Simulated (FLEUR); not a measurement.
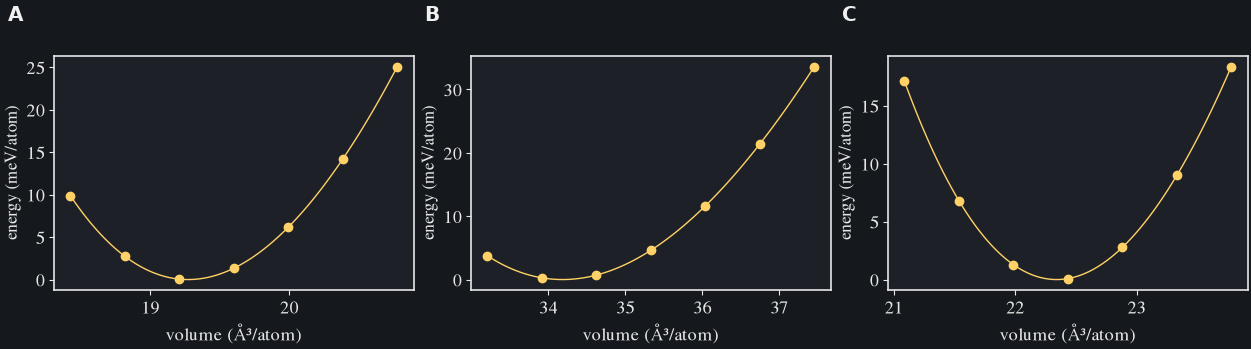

Each panel shows the energy against volume for one of these solids: As, Cmce (No. 64); CdTe, P6_3mc (No. 186); ZnS, P6_3mc (No. 186).

How it was computed, with FLEUR MaX-R8.1 (later development tree): all-electron LAPW DFT, no spin polarisation; energies at scaled volumes of the given cell, shape and fractions fixed, counted from the fit's minimum, third-order Birch-Murnaghan fit. Level: PBEsol.

Question: Match the panels to the solids.

Answer: A is ZnS (energy from 0.05 meV/atom to 25.07 meV/atom, V0 19.27 Å³/atom, B0 78.3 GPa); B is CdTe (energy from 0.25 meV/atom to 33.60 meV/atom, V0 34.19 Å³/atom, B0 41 GPa); C is As (energy from 0.08 meV/atom to 18.37 meV/atom, V0 22.34 Å³/atom, B0 70.7 GPa).

For As, limits of the calculation: the atomic fractions, and in a volume scan the shape, are frozen while scaling, which makes layered, chain and framework solids too stiff.

For CdTe, limits of the calculation: the atomic fractions, and in a volume scan the shape, are frozen while scaling, which makes layered, chain and framework solids too stiff.

For ZnS, limits of the calculation: the atomic fractions, and in a volume scan the shape, are frozen while scaling, which makes layered, chain and framework solids too stiff.
